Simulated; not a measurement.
WS$_{2}$: several calculations on one system

Part 1: Relaxation

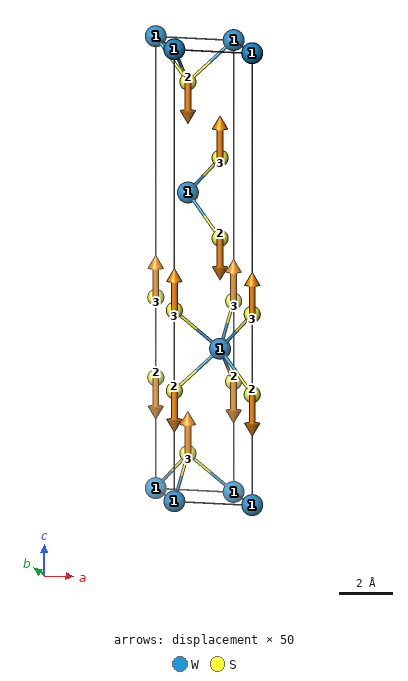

A relaxation of crystalline WS₂ (set up in R3m). The starting structure is drawn; orange arrows show the displacements (the part carried along by the change of the cell is left out), magnified 50 times.

Style: ball-and-stick. Shown: the conventional cell (3 times the calculation's cell), slightly off an axis. Lengths and directions refer to the drawn axes.

Case: volume × 0.94, shape and atoms relaxed.

All numbers below come from DFT PBE+D3(BJ), scalar-relativistic, plane waves, PAW. Settings: plane-wave cutoff 420 eV; k-point mesh 12 × 12 × 12; occupations gaussian; smearing width 0.02 eV; no spin polarisation; cell relaxed at fixed volume; force threshold 0.01 eV/Å; at most 30 steps.

Which element moves most?

Answer. Sulfur: up to 0.033 Å, against 0.000 Å for tungsten.

What did the optimiser do to the structure, and how much energy did it gain?

Answer. The largest moves relative to the cell, 0.033 Å, are those of S2 and S3. S3 goes along +c. W stays in place. The drawn cell changes at constant volume: a = b 3.111 → 3.128 Å (+0.5 %), c 17.535 → 17.353 Å (−1.0 %). Near-neighbour distances that change, for instance: W1–S3 2.378 → 2.396 Å, W1–S2 2.376 → 2.394 Å, W1–W1 3.111 → 3.128 Å. The space group stays R3m (No. 160). Over 4 accepted moves (5 points after the start) the energy falls by 6.0 meV per atom. Largest force component: 0.57 eV/Å at the start, 0.00023 eV/Å at the end. The pressure goes from 7.86 to 4.15 GPa. At 1 point the geometry stayed and the basis and grid were re-selected for the new cell (energy shift of less than 0.05 meV per atom at most each time).

Part 2: Relaxation

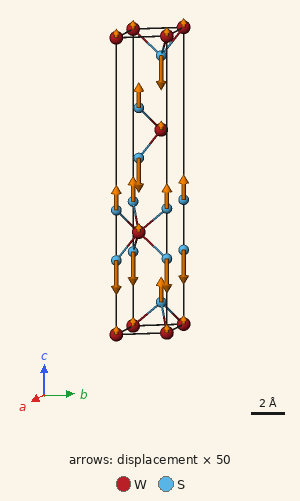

A relaxation of a crystal of WS2 (set up in R3m) (coarse preliminary run). The starting structure is drawn; orange arrows show the displacements (the part carried along by the change of the cell is left out), 50 times their true length.

Style: ball-and-stick. Shown: the conventional cell (3 times the calculation's cell), slightly off an axis. Lengths and directions refer to the drawn axes.

The calculation used an electronic-structure code, DFT PBE+D3(BJ), scalar-relativistic, plane waves, PAW. Settings: plane-wave cutoff 420 eV; k-point mesh 6 × 6 × 6; occupations gaussian; smearing width 0.1 eV; no spin polarisation; cell and atoms relaxed; force threshold 0.05 eV/Å; at most 80 steps.

Which element moves most?

Sulfur: up to 0.044 Å, against 0.012 Å for tungsten.

What happened in the run?

The largest move relative to the cell is that of an S atom, 0.044 Å along −c. Largest moves by element: S 0.044 Å, W 0.012 Å. The drawn cell changes as follows: a = b 3.158 → 3.157 Å (0.0 %), c 18.490 → 18.156 Å (−1.8 %); the volume changes by −1.9 %. Near-neighbour distances that change, for instance: S–W 2.391 → 2.408 Å, S–W 2.415 → 2.409 Å. The space group stays R3m (No. 160). Over 2 accepted moves (3 points after the start) the energy falls by 3.8 meV per atom. The largest force component goes from 0.61 to 0.039 eV/Å. Pressure: 0.55 GPa at the start and −0.19 GPa at the end. The SCF was repeated once at an unchanged geometry on a basis and grid sized afresh for the cell, which shifted the energy by 0.1 meV per atom at most.

Part 3: A change

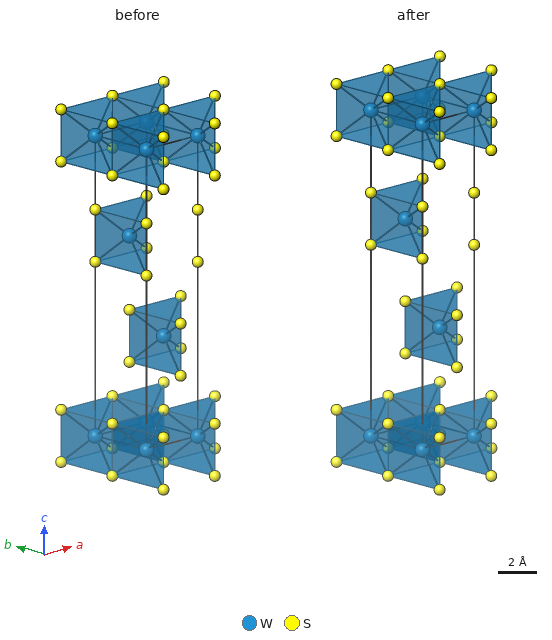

Left: a crystal of WS$_{2}$ (set up in R3m). Right: the same structure after one change, at the same scale. The picture is a polyhedral view of the conventional cell (3 times the calculation's cell), seen from a free direction. Lengths and directions refer to the drawn axes.

Theory: DFT PBE+D3(BJ), scalar-relativistic, plane waves, PAW. (plane-wave cutoff 420 eV; k-point mesh 12 × 12 × 12; occupations gaussian; smearing width 0.02 eV; no spin polarisation)

What distinguishes the right structure from the left one?

Answer. The volume is changed by +10.0 %. The cell's shape and the atoms are relaxed at that volume.

How do the computed properties respond?

Answer. Energy change: +16.5 meV per atom. The pressure goes from 0.0 to −2.4 GPa. Cell: a = b 3.157 → 3.180 Å (+0.7 %), c 18.118 → 19.648 Å (+8.4 %). Volume +10.0 %. The largest moves relative to the cell, 0.13 Å, are those of S atoms. W stays in place. Near-neighbour distances before and after: S–W 2.407 → 2.417 Å. The space group stays R3m (No. 160).

Wall time of the runs with 3 atoms in the input: PBE+D3(BJ) cell relaxation, 14 s; PBE+D3(BJ) fixed-volume relaxation (2 runs), 37 to 38 s each; PBE+D3(BJ) single point, 48 s. They ran on one thread of AMD EPYC 9R45 (Zen 5). Launch command: `dft run input.yaml --threads 1 --pin off --max-ram 2560MiB --backend cpu --events-out ev --progress --plain --runs-dir out`. This isn't a like-for-like benchmark. The hosts were shared, so the times are rough. The program was a development build.
